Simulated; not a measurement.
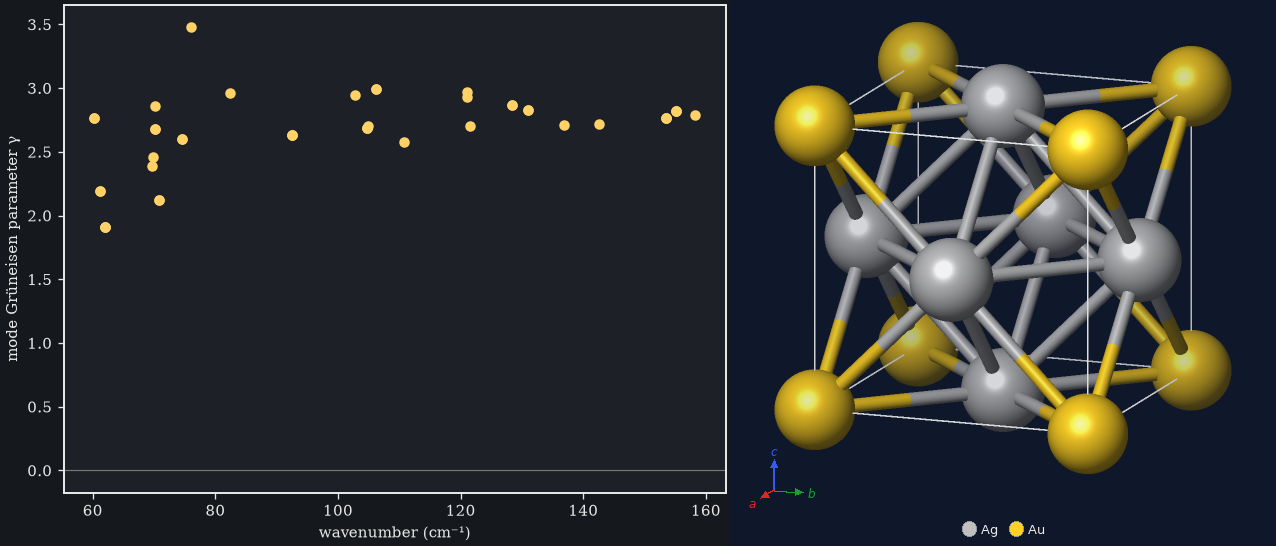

How it was computed, with an electronic-structure code: mode Grüneisen parameters, minus d ln(frequency) over d ln(volume), from cells at 0.98 and 1.02 times the rest volume with shape and atoms relaxed, modes matched by rank; plane waves with PAW datasets, Γ-centred k mesh. Level: PBE, no spin polarisation.

wave cutoff 420 eV; k mesh 10×10×10; occupations Fermi–Dirac; smearing width 0.15 eV; phonon method linear response; q mesh 2×2×2.

Structure:
```xyz
4
Lattice="4.1473 0.0000 0.0000 0.0000 4.1473 0.0000 0.0000 0.0000 4.1473" Properties=species:S:1:pos:R:3 pbc="T T T"
Ag    2.0737    0.0000    2.0737
Ag    0.0000    2.0737    2.0737
Ag    2.0737    2.0737    0.0000
Au    0.0000    0.0000    0.0000
```

Caption: Mode Grüneisen parameters against frequency for Ag₃Au, space group Pm-3m (No. 221). The cell is drawn beside the plot.

They run from 1.91 to 3.48; none is negative, so every mode shown stiffens under compression.

Caveats: metal sensitive to the k mesh.

Timing: 6 timed runs behind this took 3.5 s to 14 min of wall time each (median 5.8 min), on 2 threads of AMD EPYC 7R43 (Zen 3). The hosts were shared, so the times are rough. The program was a development build.
